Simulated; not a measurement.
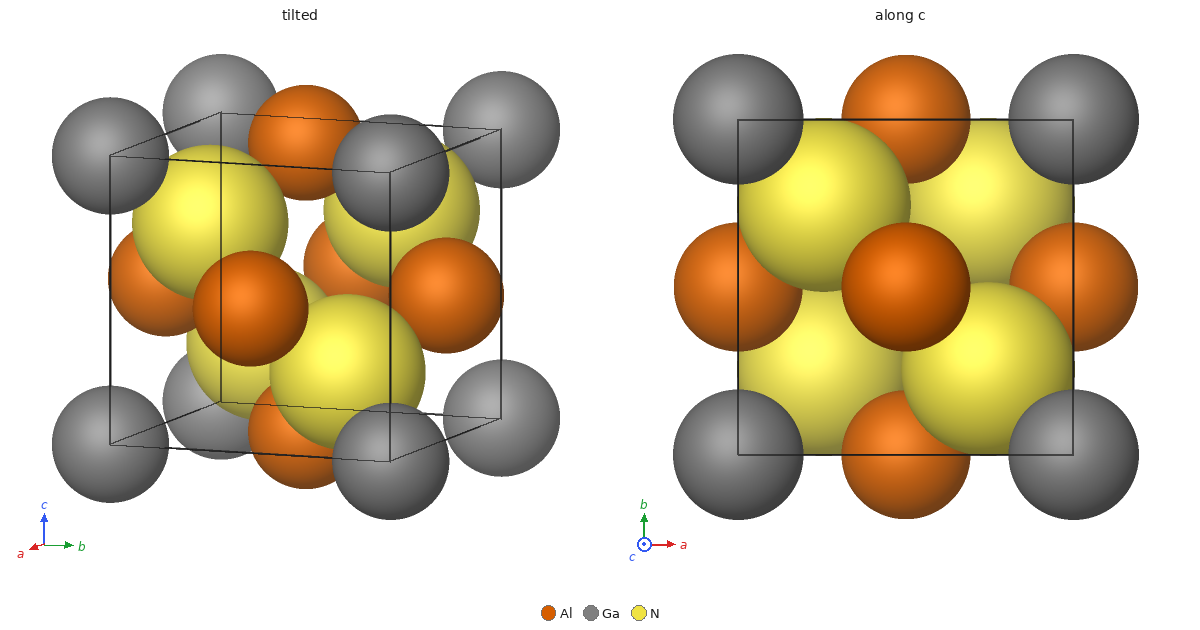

Structure drawing (space-filling), viewed slightly off an axis and along the c axis. The frame is the conventional unit cell; atoms at its boundary are shown with their periodic copies. Cell: a = 4.473 Å, b = 4.473 Å, c = 4.332 Å, α = 90.00°, β = 90.00°, γ = 90.00°.

Formula: Al$_{3}$GaN$_{4}$. It is primitive tetragonal, space group P-42m (No. 111). The cell comprises 1 formula unit: 3 Al, 1 Ga, 4 N. The Al atoms are each bonded to four N in a tetrahedral arrangement at about 1.9 Å. Ga bonds to four N in a tetrahedral arrangement at about 2.0 Å. Each N atom is coordinated by three Al and one Ga in a tetrahedral arrangement (about 1.9 Å to Al, 2.0 Å to Ga).

Its origin is a structure listed in the Materials Project. Later steps of the study changed the cell or its atoms. It was run through an electronic-structure code as a DFT input.

The run behind this (8 atoms in its input, 2 SCF iterations) took 12 s (wall time) on 2 threads of Intel Xeon at 2.7 GHz, with a peak memory of 0.4 GiB. The host was shared with other jobs. The program was a development build.
